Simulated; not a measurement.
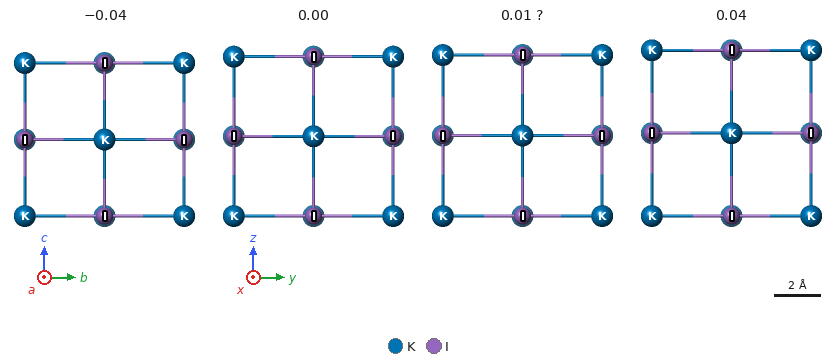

A scan of a crystal of KI (Fm-3m): the cell is strained along z alone, with the atoms kept at their fractional coordinates. x, y and z are the Cartesian axes of the input. A ball-and-stick model of the conventional cell (4 times the calculation's cell), seen along the a axis. Lengths and directions refer to the drawn axes.

Level of theory: DFT PBE, scalar-relativistic, plane waves, PAW. Settings: plane-wave cutoff 420 eV; k-point mesh 6 × 6 × 6; occupations gaussian; smearing width 0.05 eV; no spin polarisation. Energies (free energies at the smearing named) are counted from the cell as listed in its source, which wasn't relaxed.

```tsv
strain	energy change (meV/atom)
−0.040	15.9
−0.030	10.1
−0.020	5.6
−0.010	2.3
0.000	0.0
0.010	?
0.020	−2.1
0.030	−2.1
0.035	−1.9
0.040	−1.6
```

### Estimate the missing energy from the other rows, and compare with the calculation.

A straight line between the two neighbours gives −1.1 meV/atom. A cubic through the four nearest rows (−0.010, 0.000, 0.020, 0.030) gives, with Lagrange weights, (−0.1667)(2.3) + (0.6667)(0.0) + (0.6667)(−2.1) + (−0.1667)(−2.1) = −1.4 meV/atom. The calculation gives −1.4 meV/atom, so the cubic is right to the digits shown and the straight line 0.3 meV/atom too high, as the curve bends upwards here.

The whole profile:

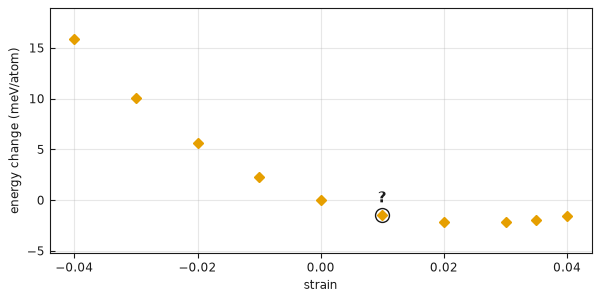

Time and hardware: 10 of the runs behind this (PBE single point; inputs of 2 atoms) took 1.8 to 3.2 s of wall time each (median 3 s), on one thread of Arm Neoverse V1. Launch command: `dft run input.yaml --threads 1 --pin off --max-ram 2560MiB --backend cpu --events-out ev --progress --plain --runs-dir out`. The hosts were shared, so the times are rough. The program was a development build.
